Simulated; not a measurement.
System: BN, space group R3m (No. 160).

Starting cell:
```
CELL_PARAMETERS angstrom
1.25306 0.72345 3.29392
-1.25306 0.72345 3.29392
0.00000 -1.44690 3.29392
ATOMIC_POSITIONS crystal
B 0.99970 0.99970 0.99970
N 0.33274 0.33274 0.33274
```

One of the inputs:
```
crystal:
  lattice:
    - [1.2530563199, 0.7234524036, 3.2939237328]
    - [-1.2530563199, 0.7234524036, 3.2939237328]
    - [0.0, -1.4469048072, 3.2939237328]
  atoms:
    - { symbol: B, position: [0.9996973421, 0.9996973421, 0.9996973421] }
    - { symbol: "N", position: [0.3327356579, 0.3327356579, 0.3327356579] }
basis:
  ecutwfc: 420
kpoints:
  mp_grid: { grid: [12, 12, 12] }
hamiltonian:
  xc: pbe
  dispersion: d3bj
scf:
  occupations: { method: fixed }
output:
  eigenvalues: true
phonons:
  method: dfpt
  dielectric: true
  rigid_motions: translations
  eigenvectors: true
```

Run as:
```bash
dft run input.yaml --threads 1 --pin off --max-ram 3072MiB --backend cpu --events-out ev --progress --plain --runs-dir out
```

Computed with an electronic-structure code: mode Grüneisen parameters, minus d ln(frequency) over d ln(volume), from cells at 0.98 and 1.02 times the rest volume with shape and atoms relaxed, modes matched by rank; plane waves with PAW datasets, Γ-centred k mesh. Level: PBE with D3(BJ), no spin polarisation.

wave cutoff 420 eV; k mesh 12×12×12; occupations fixed; phonon method linear response; q mesh 1×1×1.

Predict the mode Grüneisen parameters against frequency.

They run from −0.25 to 0.12; 1 of the 3 modes have negative values and soften under compression.

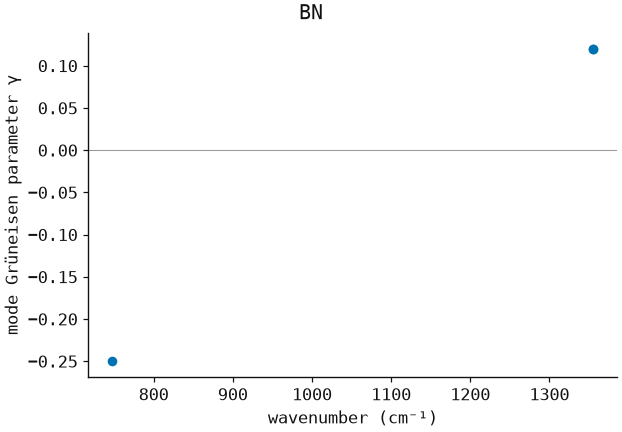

Wall-clock times: PBE+D3(BJ) cell relaxation (2 atoms), 9.8 s; PBE+D3(BJ) fixed-volume relaxation (2 runs, 2 atoms), 23 s each; PBE+D3(BJ) phonon run (3 runs), 40 to 49 s each. They ran on one thread of Arm Neoverse V2. Each time covers all that its run computed. The hosts were shared, and the program was a development build.
